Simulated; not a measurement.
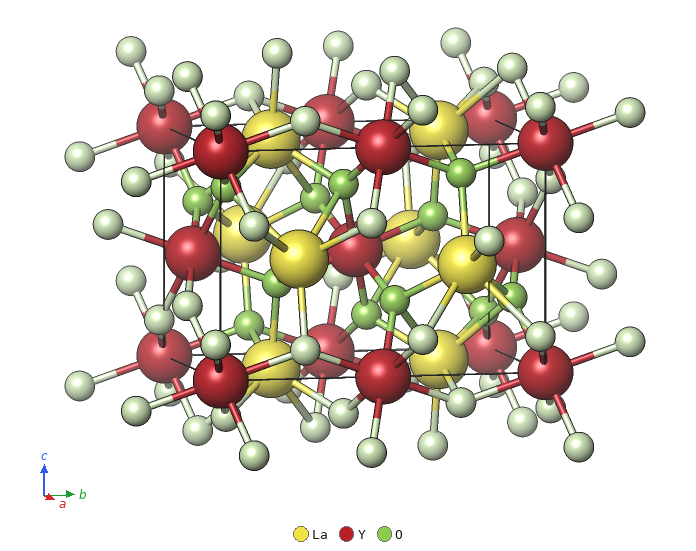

We look at a ball-and-stick model of the crystal slightly off an axis. The edges of the conventional unit cell are marked. Atoms outside the box are added where they are bonded to one inside, in fainter colours.

LaYO3, space group Pnma (No. 62), a = 6.089 Å, b = 8.526 Å, c = 5.884 Å, α = 90.00°, β = 90.00°, γ = 90.00°. The starting point was a structure listed in the Materials Project. Earlier steps of the study, as a rule a relaxation of our own, may have changed the cell and positions, so they can lie some per cent off the listed ones. The program was used for an electronic-structure calculation on it.

This one geometry was computed with an electronic-structure code (DFT, plane waves, PAW) at five levels of theory: PBE, HSE06, r2SCAN, PBE with spin-orbit coupling and PBE0. It was relaxed beforehand with r2SCAN.

**Which level gives the highest pressure at this volume, and what does that say about its equilibrium volume?**

Highest: PBE (1.8 GPa) and PBE with spin-orbit coupling (1.8 GPa), which points to the largest equilibrium volume. Lowest, with the smallest volume: HSE06 (-1.1 GPa) and PBE0 (-1.0 GPa). Levels within 0.5 GPa of each other can't be told apart.

**How does the band gap change with the level of theory?**

PBE with spin-orbit coupling: a gap of 4.37 eV, indirect; PBE: a gap of 4.38 eV, indirect; r2SCAN: a gap of 4.97 eV, indirect; HSE06: a gap of 6.31 eV, indirect; PBE0: a gap of 7.07 eV, indirect.

**Collect the results in a table.**

| level | cutoff (eV) | k-mesh of the run's cell | gap (eV) | pressure (GPa) |
| --- | --- | --- | --- | --- |
| PBE | 420 | 4×4×4 | 4.38 | 1.8 |
| HSE06 | 420 | 4×2×4 | 6.31 | -1.1 |
| r2SCAN | 500 | 4×4×4 | 4.97 | 0.0 |
| PBE with spin-orbit coupling | 420 | 4×4×4 | 4.37 | 1.8 |
| PBE0 | 420 | 4×2×4 | 7.07 | -1.0 |

Gaps are taken on the k-mesh, the band path or extra points of each run.

Timing: 5 timed runs behind this (inputs of 20 atoms) took 8.3 s to 4 min of wall time each (median 26 s), on one NVIDIA H100 GPU, with 2 threads of AMD EPYC 7R13 (Zen 3). For example: r2SCAN single point, 8.3 s; PBE band structure, 8.8 s; HSE06 single point, 3.4 min; PBE0 single point, 4 min. Each time covers all that its run computed. The hosts were shared with other jobs. The program was a development build.
